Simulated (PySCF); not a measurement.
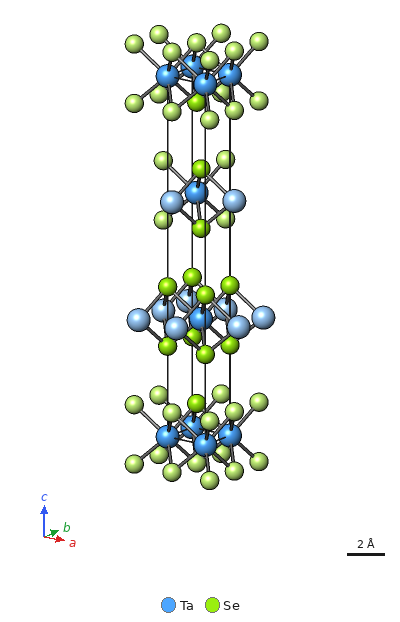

Fig. 1: The structure as given in the input (ball-and-stick view of the cell 3 times as large as that of the calculation, set on its symmetry axes, seen slightly off an axis; neighbours outside the cell are drawn fainter). An atom can appear more than once, as a periodic image.

**TaSe₂: charges calculation**

The run: charges calculation of TaSe₂ (R3m, 3 atoms in the cell). Method and program: Kohn-Sham DFT of a periodic cell in Gaussian orbitals, PBE0(a), DZVP-MOLOPT-HYB/GTH-HYB (UZH), no spin polarisation (PySCF 2.14.0).

The structure derives from a Materials Project entry. The run did not end well. It belongs to a series of runs on one base structure; here: exact exchange share = 0.5.

### The input
```python
import json
import numpy as np
from pyscf.pbc import gto, scf, dft, df
from pyscf.pbc.tools import pyscf_ase
import spglib
from ase import Atoms
from ase.io import read

conv = read('TaSe2.cif')
a, x, z = spglib.find_primitive((conv.cell[:], conv.get_scaled_positions(), conv.numbers), symprec=1e-4)
atoms = Atoms(z, cell=a, scaled_positions=x, pbc=True)
cell = pyscf_ase.cell_from_ase(atoms)
cell.basis = {'Se': 'DZVP-MOLOPT-HYB-GTH-q6', 'Ta': 'DZVP-MOLOPT-HYB-GTH-q13'}
cell.pseudo = {'Se': 'GTH-HYB-q6', 'Ta': 'GTH-HYB-q13'}
cell.ke_cutoff = 98  # hartree
cell.exp_to_discard = 0.02
cell.precision = 1e-08
cell.max_memory = 5040  # MB
cell.verbose = 4
cell.build()

res = {}
kpts = cell.make_kpts([2, 2, 2])
mf = dft.KRKS(cell, kpts, xc='0.5*HF + 0.5*GGA_X_PBE, GGA_C_PBE', exxdiv='ewald')
mf = mf.density_fit()
mf.with_df._cderi = 'cderi.h5'  # three-centre integrals saved by an earlier run on this cell, basis and mesh
mf.grids = dft.gen_grid.UniformGrids(cell)
mf = mf.smearing(sigma=0.00183747, method='fermi')  # hartree
mf.conv_tol = 1e-07
mf.max_cycle = 60

mf.kernel()
res.update(converged=bool(mf.converged), e_tot=mf.e_tot, nelec=cell.nelectron, nao=cell.nao, mesh=list(map(int, cell.mesh)), a=cell.lattice_vectors().tolist(), coords=cell.atom_coords().tolist(),
           mo_energy=[np.real(x).tolist() for x in mf.mo_energy], mo_occ=[np.real(x).tolist() for x in mf.mo_occ])
res.update(e_free=mf.e_free, e_zero=mf.e_zero)
res.update(kpts=cell.get_scaled_kpts(kpts).tolist())
res['parts'] = {k: float(np.real(v)) for k, v in mf.scf_summary.items() if np.isscalar(v)}
json.dump(res, open('results.json', 'w'))
if not mf.converged:
    raise SystemExit('SCF not converged')

print('levels (eV)')
for i, kp in enumerate(res['kpts'][:40]):
    print('k %7.4f %7.4f %7.4f  ' % tuple(kp), ' '.join('%.3f' % (x * 27.211386) for x in res['mo_energy'][i][:18]))

# Mulliken populations
dm, s = np.asarray(mf.make_rdm1()), np.asarray(mf.get_ovlp())
sites = cell.aoslice_by_atom()[:, 2:]
tot = np.einsum('kij,kji->i', dm, s).real / len(kpts)
res['mulliken'] = [cell.atom_charge(i) - tot[a0:a1].sum() for i, (a0, a1) in enumerate(sites)]
print('Mulliken charges', np.round(res['mulliken'], 5))
res['meta_lowdin'] = mf.mulliken_meta()[1].tolist()
res['done'] = True
json.dump(res, open('results.json', 'w'))
```

### File TaSe2.cif
```
data_TaSe2
_cell_length_a 3.47180812
_cell_length_b 3.47180812
_cell_length_c 20.21780361
_cell_angle_alpha 90.00000000
_cell_angle_beta 90.00000000
_cell_angle_gamma 120.00000000
_space_group_name_H-M_alt 'R3m'
_space_group_name_Hall 'R 3 -2"'
_space_group_IT_number 160
loop_
_space_group_symop_operation_xyz
'x,y,z'
'-y,x-y,z'
'-x+y,-x,z'
'-y,-x,z'
'-x+y,y,z'
'x,x-y,z'
'x+2/3,y+1/3,z+1/3'
'-y+2/3,x-y+1/3,z+1/3'
'-x+y+2/3,-x+1/3,z+1/3'
'-y+2/3,-x+1/3,z+1/3'
'-x+y+2/3,y+1/3,z+1/3'
'x+2/3,x-y+1/3,z+1/3'
'x+1/3,y+2/3,z+2/3'
'-y+1/3,x-y+2/3,z+2/3'
'-x+y+1/3,-x+2/3,z+2/3'
'-y+1/3,-x+2/3,z+2/3'
'-x+y+1/3,y+2/3,z+2/3'
'x+1/3,x-y+2/3,z+2/3'
loop_
_atom_site_label
_atom_site_type_symbol
_atom_site_symmetry_multiplicity
_atom_site_Wyckoff_symbol
_atom_site_fract_x
_atom_site_fract_y
_atom_site_fract_z
_atom_site_occupancy
Ta1 Ta 3 a 0.6666666667 0.3333333333 0.3332712633 1
Se1 Se 3 a 0.3333333333 0.6666666667 0.2508377267 1
Se2 Se 3 a 0.6666666667 0.3333333333 0.0822243433 1
```

Machine: 4 threads of Arm Neoverse V2, 24 GiB of memory available, shared host.

Launch command:
```bash
OMP_NUM_THREADS=4 python -u run.py > log
```

### Log
```
UserWarning: Electron number 25 and spin 0 are not consistent in cell

  warnings.warn('Electron number %d and spin %d are not consistent '
Discarded 0 diffused primitive functions, 0 contracted functions

PySCF version 2.14.0

[INPUT] verbose = 4
[INPUT] num. atoms = 3
[INPUT] num. electrons = 25
[INPUT] charge = 0
[INPUT] spin (= nelec alpha-beta = 2S) = 0
[INPUT] symmetry False subgroup None
[INPUT] Mole.unit = angstrom
[INPUT] Symbol           X                Y                Z      unit          X                Y                Z       unit  Magmom
[INPUT]  1 Ta     0.000000000000  -0.000000000000  20.216548690930 AA    0.000000000000  -0.000000000000  38.203740209792 Bohr   0.0
[INPUT]  2 Se     0.000000000000  -0.000000000000  11.810655767073 AA    0.000000000000  -0.000000000000  22.318904751284 Bohr   0.0
[INPUT]  3 Se    -0.000000000000   0.000000000000  15.140931365475 AA   -0.000000000000   0.000000000000  28.612213551584 Bohr   0.0

nuclear repulsion = -49.2161158283494
number of shells = 10
number of NR pGTOs = 168
number of NR cGTOs = 52
basis = {'Se': 'DZVP-MOLOPT-HYB-GTH-q6', 'Ta': 'DZVP-MOLOPT-HYB-GTH-q13'}
ecp = {}
lattice vectors  a1 [3.280383252, 1.893930154, 12.735370554]
                 a2 [-3.280383252, 1.893930154, 12.735370554]
                 a3 [0.000000000, -3.787860307, 12.735370554]
dimension = 3
low_dim_ft_type = None
Cell volume = 474.735
exp_to_discard = 0.02
rcut = 32.78679830321154 (nimgs = [6 6 6])
precision = 1e-08
pseudo = {'Se': 'GTH-HYB-q6', 'Ta': 'GTH-HYB-q13'}
ke_cutoff = 98
    = [61 61 61] mesh (226981 PWs)

******** <class 'pyscf.pbc.scf.smearing.SmearingKRKS'> ********
method = SmearingKRKS
initial guess = minao
damping factor = 0
level_shift factor = 0
DIIS = <class 'pyscf.scf.diis.CDIIS'>
diis_start_cycle = 1
diis_space = 8
diis_damp = 0
SCF conv_tol = 1e-07
SCF conv_tol_grad = None
SCF max_cycles = 60
direct_scf = True
direct_scf_tol = 1e-13

******** PBC SCF flags ********
N kpts = 8
Exchange divergence treatment (exxdiv) = ewald
    madelung (= occupied orbital energy shift) = 0.14222429452657792
    Total energy shift due to Ewald probe charge = -1/2 * Nelec*madelung = -1.77780368158
Smearing method = fermi
DF object = <pyscf.pbc.df.df.GDF object>
XC functionals = 0.5*HF + 0.5*GGA_X_PBE, GGA_C_PBE
small_rho_cutoff = 0
Uniform grid, mesh = [61 61 61]
Set gradient conv threshold to 0.000316228

******** <class 'pyscf.pbc.df.rsdf_builder._RSNucBuilder'> ********
mesh = [21 21 21] (9261 PWs)
ke_cutoff = 11.181308978893778
omega = 0.4131734447353982
exclude_d_aux = False
exclude_dd_block = True
j2c_eig_always = False
has_long_range = True
nelec by numeric integration = 24.99999999999953
init E= -71.6650263763042
    sigma = 0.00183747  Optimized mu = 0.232860997468  entropy = 0.943285066821
nelec by numeric integration = 24.999999999999936
    Total E(T) = -64.9997642578924  Free energy = -65.0014975159041  E0 = -65.0006308868983
cycle= 1 E= -64.9997642578924  delta_E= 6.67  |g|= 16.5  |ddm|= 19.7
    sigma = 0.00183747  Optimized mu = 0.539380659803  entropy = 0.00982878151201
nelec by numeric integration = 25.0000000000003
    Total E(T) = -24.8101264068841  Free energy = -24.8101444669753  E0 = -24.8101354369297
cycle= 2 E= -24.8101264068841  delta_E= 40.2  |g|= 29.4  |ddm|=  114
    sigma = 0.00183747  Optimized mu = 0.384641197039  entropy = 0.484906627827
nelec by numeric integration = 25.000000000000117
    Total E(T) = -75.8675351701235  Free energy = -75.8684261715049  E0 = -75.8679806708142
cycle= 3 E= -75.8675351701235  delta_E= -51.1  |g|= 37.1  |ddm|=  119
    sigma = 0.00183747  Optimized mu = 0.251973508507  entropy = 0.498817690584
nelec by numeric integration = 24.99999999999994
    Total E(T) = 603.824583911134  Free energy = 603.823667348592  E0 = 603.824125629863
cycle= 4 E= 603.824583911134  delta_E=  680  |g|= 1.01e+03  |ddm|=  962
    sigma = 0.00183747  Optimized mu = 0.252024325669  entropy = 0.509999608305
nelec by numeric integration = 24.999999999999936
    Total E(T) = 594.12865415824  Free energy = 594.12771704926  E0 = 594.12818560375
cycle= 5 E= 594.12865415824  delta_E= -9.7  |g|= 1.05e+03  |ddm|= 6.39
    sigma = 0.00183747  Optimized mu = 0.252238729663  entropy = 0.51115122296
nelec by numeric integration = 24.999999999999943
    Total E(T) = 592.334386015713  Free energy = 592.333446790675  E0 = 592.333916403194
cycle= 6 E= 592.334386015713  delta_E= -1.79  |g|= 1.03e+03  |ddm|= 2.19
    sigma = 0.00183747  Optimized mu = 0.254812804504  entropy = 0.703595275216
nelec by numeric integration = 24.999999999999975
    Total E(T) = 479.076239278186  Free energy = 479.074946442976  E0 = 479.075592860581
cycle= 7 E= 479.076239278186  delta_E= -113  |g|= 1.23e+03  |ddm|=  151
    sigma = 0.00183747  Optimized mu = 0.254767471283  entropy = 0.696627296698
nelec by numeric integration = 24.99999999999997
    Total E(T) = 487.907280202564  Free energy = 487.906000170805  E0 = 487.906640186684
cycle= 8 E= 487.907280202564  delta_E= 8.83  |g|= 1.2e+03  |ddm|= 13.9
    sigma = 0.00183747  Optimized mu = 0.347788281472  entropy = 0.515243091265
nelec by numeric integration = 24.999999999999964
    Total E(T) = 228.520945002975  Free energy = 228.519998259252  E0 = 228.520471631114
cycle= 9 E= 228.520945002975  delta_E= -259  |g|= 1.23e+03  |ddm|=  529
    sigma = 0.00183747  Optimized mu = -0.387212031041  entropy = 0.377433690488
nelec by numeric integration = 24.999999999999936
    Total E(T) = 609.718345427595  Free energy = 609.717651904511  E0 = 609.717998666053
cycle= 10 E= 609.718345427595  delta_E=  381  |g|= 1.15e+03  |ddm|=  691
    sigma = 0.00183747  Optimized mu = 0.0395133547592  entropy = 1.10255392346
nelec by numeric integration = 24.999999999999815
    Total E(T) = 1075.22434734678  Free energy = 1075.22232143702  E0 = 1075.2233343919
[... 40 cycles left out ...]
cycle= 51 E= 2108.0923236462  delta_E= 53.3  |g|=  511  |ddm|= 1.11e+03
    sigma = 0.00183747  Optimized mu = -0.739960222537  entropy = 0.841463937294
nelec by numeric integration = 24.999999999999964
    Total E(T) = 1983.40118775475  Free energy = 1983.39964159001  E0 = 1983.40041467238
cycle= 52 E= 1983.40118775475  delta_E= -125  |g|=  694  |ddm|= 64.9
    sigma = 0.00183747  Optimized mu = -0.732868073685  entropy = 0.744936332667
nelec by numeric integration = 24.99999999999995
    Total E(T) = 1970.53913596036  Free energy = 1970.5377671622  E0 = 1970.53845156128
cycle= 53 E= 1970.53913596036  delta_E= -12.9  |g|=  716  |ddm|=    8
    sigma = 0.00183747  Optimized mu = -0.717464444765  entropy = 0.137698468274
nelec by numeric integration = 24.999999999999865
    Total E(T) = 1761.56971001833  Free energy = 1761.56945700152  E0 = 1761.56958350992
cycle= 54 E= 1761.56971001833  delta_E= -209  |g|= 1.07e+03  |ddm|=  124
    sigma = 0.00183747  Optimized mu = -0.722721592557  entropy = 0.620717693883
nelec by numeric integration = 24.999999999999893
    Total E(T) = 1876.68122640245  Free energy = 1876.68008585231  E0 = 1876.68065612738
cycle= 55 E= 1876.68122640245  delta_E=  115  |g|=  872  |ddm|= 70.8
    sigma = 0.00183747  Optimized mu = -0.733431577337  entropy = 0.440242453536
nelec by numeric integration = 24.999999999999925
    Total E(T) = 1914.95034892628  Free energy = 1914.94953999398  E0 = 1914.94994446013
cycle= 56 E= 1914.95034892628  delta_E= 38.3  |g|=  807  |ddm|= 22.7
    sigma = 0.00183747  Optimized mu = -3.40854454615  entropy = -0
nelec by numeric integration = 25.000000000000274
    Total E(T) = 2336.20372913738  Free energy = 2336.20372913738  E0 = 2336.20372913738
cycle= 57 E= 2336.20372913738  delta_E=  421  |g|= 57.9  |ddm|=  243
    sigma = 0.00183747  Optimized mu = -3.08482800885  entropy = -0
nelec by numeric integration = 25.000000000000334
    Total E(T) = 2336.22682320193  Free energy = 2336.22682320193  E0 = 2336.22682320193
cycle= 58 E= 2336.22682320193  delta_E= 0.0231  |g|= 56.8  |ddm|= 1.13e+03
    sigma = 0.00183747  Optimized mu = -1.30052646108  entropy = 7.89333938024e-16
nelec by numeric integration = 25.0000000000002
    Total E(T) = 2245.81781273704  Free energy = 2245.81781273704  E0 = 2245.81781273704
cycle= 59 E= 2245.81781273704  delta_E= -90.4  |g|=  223  |ddm|= 57.4
    sigma = 0.00183747  Optimized mu = -0.944430538704  entropy = 0.493105153725
nelec by numeric integration = 25.000000000000114
    Total E(T) = 2226.31080713319  Free energy = 2226.30990106726  E0 = 2226.31035410023
cycle= 60 E= 2226.31080713319  delta_E= -19.5  |g|=  278  |ddm|= 1.13e+03
```

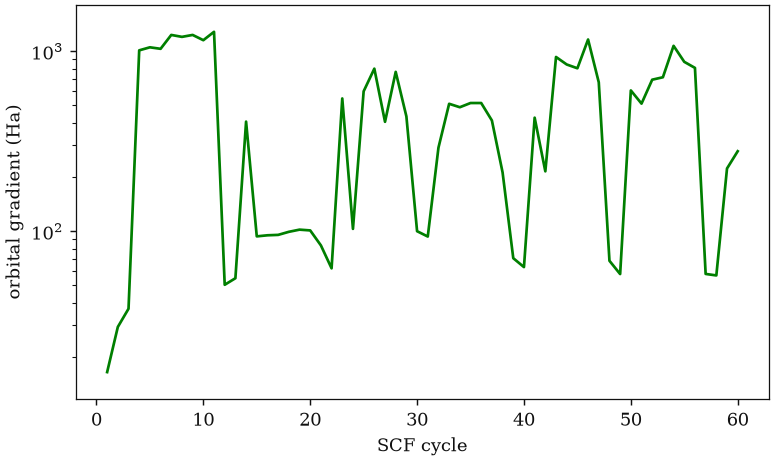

Fig. 2: Convergence of the self-consistent field: orbital gradient against the SCF cycle. The residual ends far above where it began (15 at the start, 300 at the end), so the iteration has run away.

```
SCF not converged.
SCF energy = 2226.31080713319
SCF not converged
```

### Outcome

```tsv
quantity	value
outcome	not converged
space group (tolerance 0.01 Å)	R3m (160)
electrons treated	25
free energy	60580.9786 eV
total energy	60581.0033 eV
Fermi energy	−25.699 eV
gap on the k-point mesh	none (metallic)
wall time	12 min (CPU time 46 min)
peak memory	5 GiB
```

### What went wrong

The run did not converge. Its last values aren't those of a finished run. The SCF reached its limit of 60 cycles. Notes on the run: SCF not converged. Points of doubt noted for this run: coarse mesh; mesh coarse for exact exchange.
